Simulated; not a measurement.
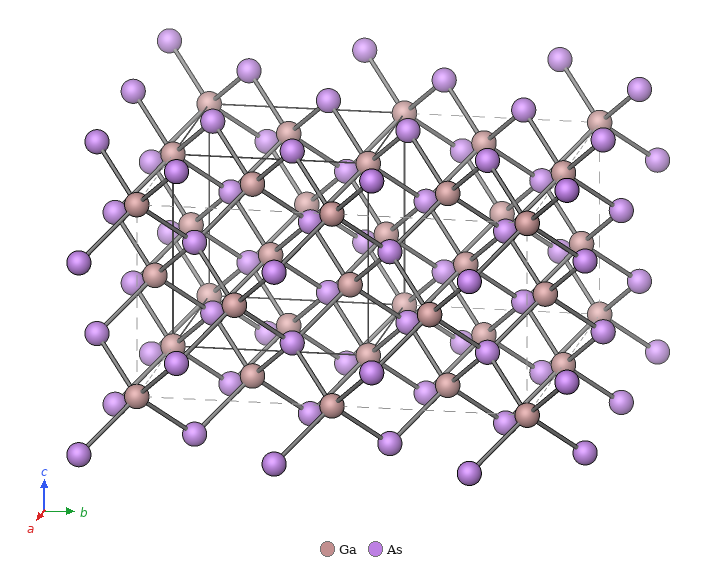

A ball-and-stick rendering, viewed slightly off an axis. The picture spans 2×2×1 cells, one conventional unit cell being drawn with solid lines. Some atoms of the next cells are drawn as well. Cell: a = 5.532 Å, b = 5.532 Å, c = 5.532 Å, α = 90.00°, β = 90.00°, γ = 90.00°.

In words:

Formula: GaAs. It is face-centred cubic, space group F-43m (No. 216). Its structure type: zinc blende (sphalerite type). The cell has 8 atoms, namely 4 Ga, 4 As. The coordination shell of Ga holds four As in a tetrahedral arrangement at about 2.4 Å. Each As atom has four Ga in a tetrahedral arrangement at about 2.4 Å around it. The bonds build a three-dimensional framework.

It goes back to a structure as deposited in the Crystallography Open Database. The cell was then strained or its atoms displaced on purpose. A calculation with the program used it as input.

The PBE phonon run behind this took 4.5 min on one thread of Arm Neoverse V1, with a peak memory of 1.4 GiB. The host was shared, and the program was a development build.
